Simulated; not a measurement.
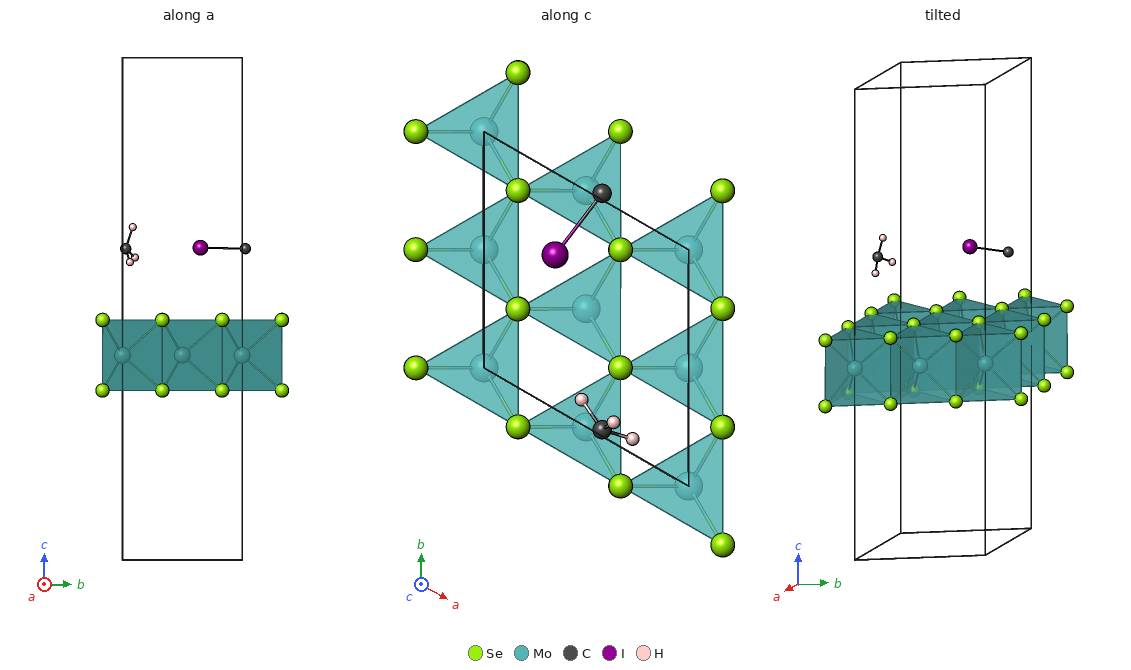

The image is a polyhedral drawing of a crystal, viewed along the a axis, along the c axis and slightly off an axis. The box is the simulation cell; atoms on or close to its faces, edges and corners are drawn wherever they repeat. Some neighbours outside the box are added. Cell: a = 6.565 Å, b = 6.565 Å, c = 23.882 Å, α = 90.00°, β = 90.00°, γ = 120.00°.

Formula: Mo4H3CSe8I. It has 17 atoms to the cell (4 Mo, 3 H, 1 C, 8 Se, 1 I). The polyhedra are MoSe6 trigonal prisms; they share edges. Se bonds to three Mo in a trigonal pyramidal arrangement at about 2.5 Å. The Mo atoms are each bonded to six Se in a trigonal prismatic arrangement at about 2.5 Å. The C atoms are each bonded to three H and one I in a distorted tetrahedral arrangement (about 1.1 Å to H, 2.2 Å to I). Each I atom has one C at about 2.2 Å around it. Each H atom is coordinated by one C at about 1.1 Å. Some metal-metal contacts may not be counted.

Starting structure: a structure based on an entry of the Crystallography Open Database, from which, or from its relaxed cell, a slab was cut and an adsorbate added. The atoms were relaxed in a fixed cell with DFT PBE+D3(BJ), scalar-relativistic, plane waves, PAW, but for four held in place.

Run time: the PBE+D3(BJ) relaxation behind this (17 atoms in its input) took 11 min of wall time on 4 threads of Arm Neoverse V2, with a peak memory of 2.5 GiB. Launch command: `dft run input.yaml --threads 4 --pin off --max-ram 10240MiB --backend cpu --events-out ev --progress --plain --runs-dir out`. The host was shared with other jobs. The program was a development build.
